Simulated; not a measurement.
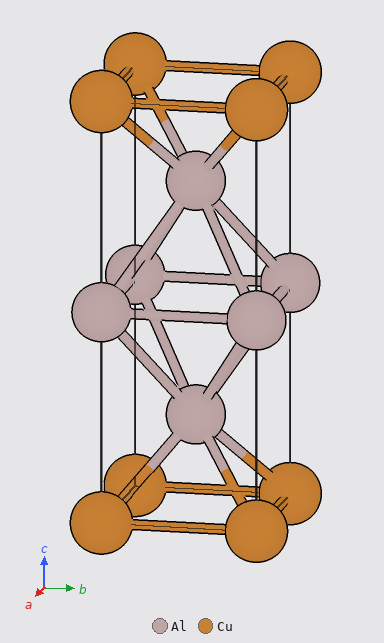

Drawn in the ball-and-stick manner and seen slightly off an axis. The outline marks the simulation cell.

```
CELL_PARAMETERS angstrom
2.80297 0.00000 0.00000
0.00000 2.80297 0.00000
0.00000 0.00000 7.67585
ATOMIC_POSITIONS crystal
Al 0.00000 0.00000 0.50000
Al 0.50000 0.50000 0.22278
Al 0.50000 0.50000 0.77722
Cu 0.00000 0.00000 0.00000
```

Electronic-structure method: unnamed code, DFT PBE, scalar-relativistic, plane waves, PAW. Parameters: plane waves up to 420 eV, Brillouin-zone sampling on a 16×16×6 mesh, Gaussian smearing of 0.1 eV, no spin polarisation.

### What does a Bader analysis give?

Al +0.03 to +0.53 e; Cu -1.09 e.

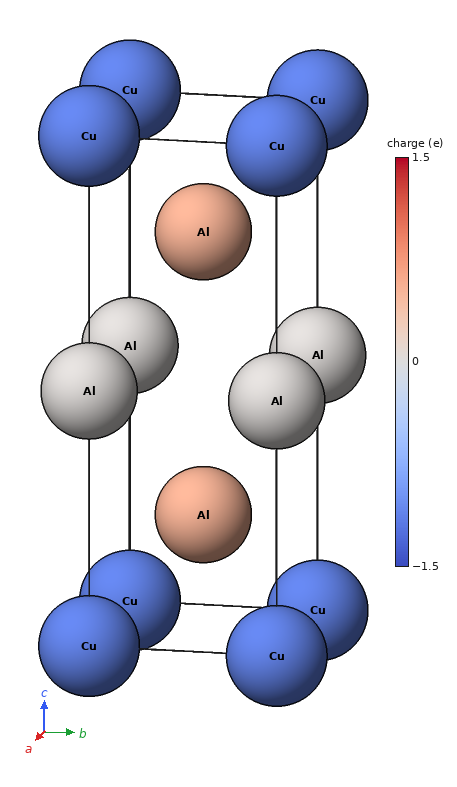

The atoms coloured by those charges.

It derives from a structure listed in the Materials Project. Earlier steps of the study may have refined or changed the cell and positions. The program was used for an electronic-structure calculation on it.

Timing: the PBE single point behind this (4 atoms in its input) took 49 s of wall time on one thread of Arm Neoverse V2, with a peak memory of 0.54 GiB. The host was shared, so the time is rough. The program was a development build.
